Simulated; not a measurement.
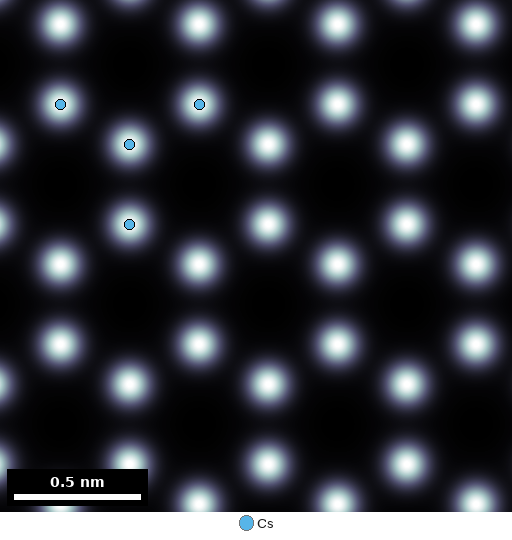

HAADF-like image of Cs (P6_3/mmc, No. 194) along [001]. Simulation: incoherent imaging, intensity Z^1.7 per atom, probe width 1.30 Å, thin sample. The probe carries 25 % of its weight in a tail 2.5 times as wide. Atomic positions: the geometry relaxed with DFT PBE, scalar-relativistic, plane waves, PAW.

Coloured dots in one corner mark the columns of the model.

Describe what the image shows.

The columns repeat on a hexagonal net with a repeat of 5.49 Å (plane group p6mm). All columns are alike (Cs). The shortest distance between visible columns is 3.17 Å in projection. Along the beam the structure repeats every 8.95 Å (by the cell; the image doesn't show it).

Cost: the PBE cell relaxation behind this (2 atoms in its input) needed 21 s (wall time) on one thread (processor not recorded). The program was a development build.
